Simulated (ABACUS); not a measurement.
## YAu: 7 runs along one coordinate

System: YAu (Pm-3m, 2 atoms in the cell).
Method: Kohn-Sham DFT of a periodic cell, PBE, PseudoDojo NC SR 0.4.1 PBE standard, no spin polarisation (ABACUS 3.10.1).

The 7 runs differ only in the geometry, by an even scaling of the cell at fixed fractional positions. The structure derives from an entry of the Crystallography Open Database.

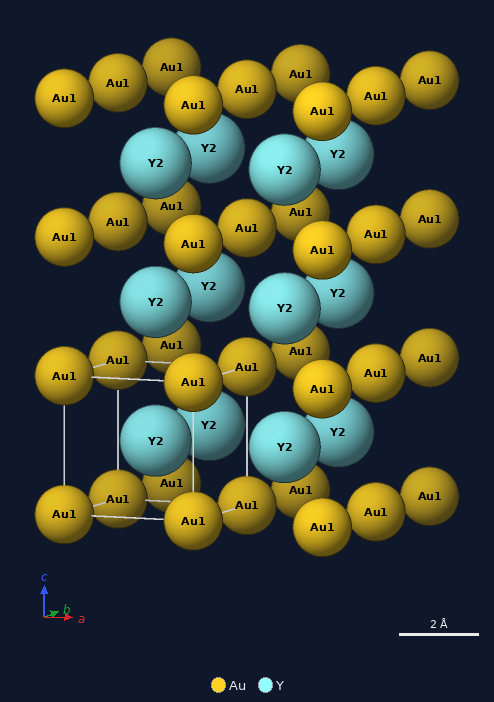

Figure 1. The structure of run 4 (spheres-only view of the cell of the calculation, repeated 2 × 2 × 3, seen slightly off an axis; atoms are numbered from 1 in the order of the input).

### Input file of run 4
```
INPUT_PARAMETERS
suffix              YAu
calculation         scf
basis_type          pw
pseudo_dir          ./
symmetry            1
dft_functional      pbe
ecutwfc             76
pseudo_rcut         10
nspin               1
nbands              19
ks_solver           dav
smearing_method     fd
smearing_sigma      0.00367493
scf_thr             1e-08
scf_nmax            100
mixing_type         broyden
mixing_beta         0.7
cal_force           1
cal_stress          1
kpar                4
```

### File STRU of run 4
```
ATOMIC_SPECIES
Au 196.9666 Au.upf
Y 88.9058 Y.upf

LATTICE_CONSTANT
1.8897261246

LATTICE_VECTORS
3.5590000000 0.0000000000 0.0000000000
0.0000000000 3.5590000000 0.0000000000
0.0000000000 0.0000000000 3.5590000000

ATOMIC_POSITIONS
Direct

Au
0.0
1
0.0000000000 0.0000000000 0.0000000000 1 1 1

Y
0.0
1
0.5000000000 0.5000000000 0.5000000000 1 1 1
```

### File KPT of run 4
```
K_POINTS
0
Gamma
8 8 8 0 0 0
```

Command:
```bash
OMP_NUM_THREADS=1 mpirun -np 4 abacus > log
```

Run 2 differs from it as follows:
```diff
-3.5590000000 0.0000000000 0.0000000000
-0.0000000000 3.5590000000 0.0000000000
-0.0000000000 0.0000000000 3.5590000000
+3.5108995090 0.0000000000 0.0000000000
+0.0000000000 3.5108995090 0.0000000000
+0.0000000000 0.0000000000 3.5108995090
```

### Results, with one run withheld

```tsv
run	volume per atom (Å³)	free energy per atom, from the lowest run given (meV)	pressure (GPa)
1	21.188	65.79	10.48
2	21.638	?	?
3	22.089	21.22	5.54
4	22.540	8.69	3.41
5	22.991	1.80	1.51
6	23.442	0.00	−0.21
7	23.892	2.77	−1.75
```

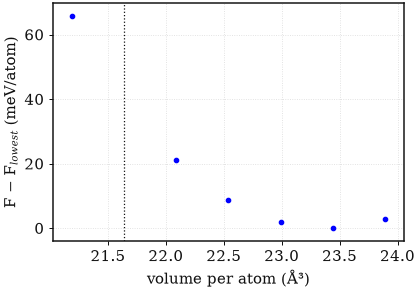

Figure 2. Free energy per atom of the runs given; the dotted line marks run 2.

What should run 2 give?

A cubic polynomial in V^(−2/3) (the Birch–Murnaghan form), fitted to the 6 runs given, misses them by under 0.01 meV per atom. With x = V^(−2/3) − 0.12488 Å⁻², it reads F = 6.3261 + 4906.1 x + 9.5054e+05 x² + 1.686e+06 x³ (meV per atom). At run 2 it gives 40.04 meV per atom, and the run itself gives 40.03. The slope of the fit gives a pressure −dF/dV of 7.88 GPa there, and the run prints 7.88 GPa. The fit has its minimum at 23.386 Å³ per atom, where V d²F/dV² gives 85.4 GPa: the bulk modulus at this level, since symmetry fixes the shape and the positions.

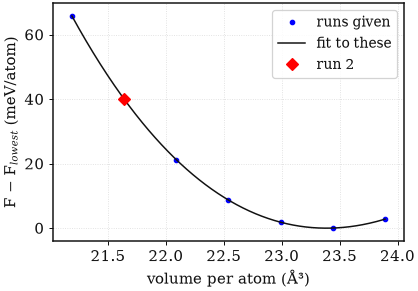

Figure 3. The fit and the withheld run.

### Some lines of the output (run 2)
```
[...]
                             Volume (A^3) = 43.2768
 E_Fermi        1.2112551705         16.4799720512
 E_Fermi        1.1884648220         16.1698934514
 E_Fermi        1.1957340977         16.2687970216
 E_Fermi        1.1941765932         16.2476060854
 E_Fermi        1.1947819614         16.2558425427
 E_Fermi        1.1948054168         16.2561616704
 E_Fermi        1.1947513506         16.2554260614
 E_KS(sigma->0) -378.1183143263      -5144.5635929932
 E_Fermi        1.1947647231         16.2556080032
 final etot is -5144.5701169 eV
 EFERMI = 16.255608003 eV
 TOTAL-PRESSURE: 78.762215 KBAR
 !FINAL_ETOT_IS -5144.5701169408785063 eV
```

Notes: Spin–orbit coupling is left out, which matters for Au.

Cost: 7 timed runs behind this (PBE equation of state; inputs of 2 atoms) took 8.2 to 9.6 s of wall time each (median 9 s), on 4 MPI ranks of Intel Xeon Platinum 8488C (Sapphire Rapids). The hosts were shared with other jobs, which can slow a run.
